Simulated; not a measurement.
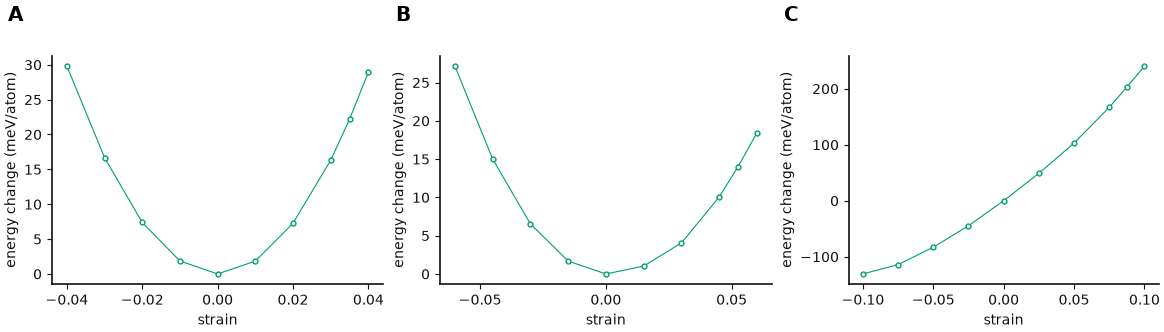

Each panel shows the energy change against strain for one of these solids: Si, P6/mmm (No. 191), 14.6 Å³/atom, strain pattern [1, -1, 0, 0, 0, 0]; SnO₂, R-3m (No. 166), 12.1 Å³/atom, strain pattern [1, -1, 0, 0, 0, 0]; W, Fm-3m (No. 225), 16.7 Å³/atom, strain pattern [0, 1, 0, 0, 0, 0].

Method: homogeneous strain of a crystal along one Voigt pattern with engineering shear, fractional coordinates fixed, by plane-wave density functional theory with PAW datasets, free energies less that of the undisturbed cell, pressure positive in compression; scalar-relativistic. Level: LDA, no spin polarisation.

Which panel belongs to which solid?

Answer. A is SnO₂ (energy change from 0.00 meV/atom to 29.81 meV/atom); B is Si (energy change from 0.00 meV/atom to 27.15 meV/atom); C is W (energy change from −131 meV/atom to 241 meV/atom).

For W, limits of the calculation: cutoff under the advised one; reference crystal is not relaxed.

Cost: 30 of the runs behind this (LDA single point) needed 2 to 22 s of wall time each (median 13 s), on one thread of Arm Neoverse V1 or Arm Neoverse V2. The hosts were shared with other jobs. The program was a development build.
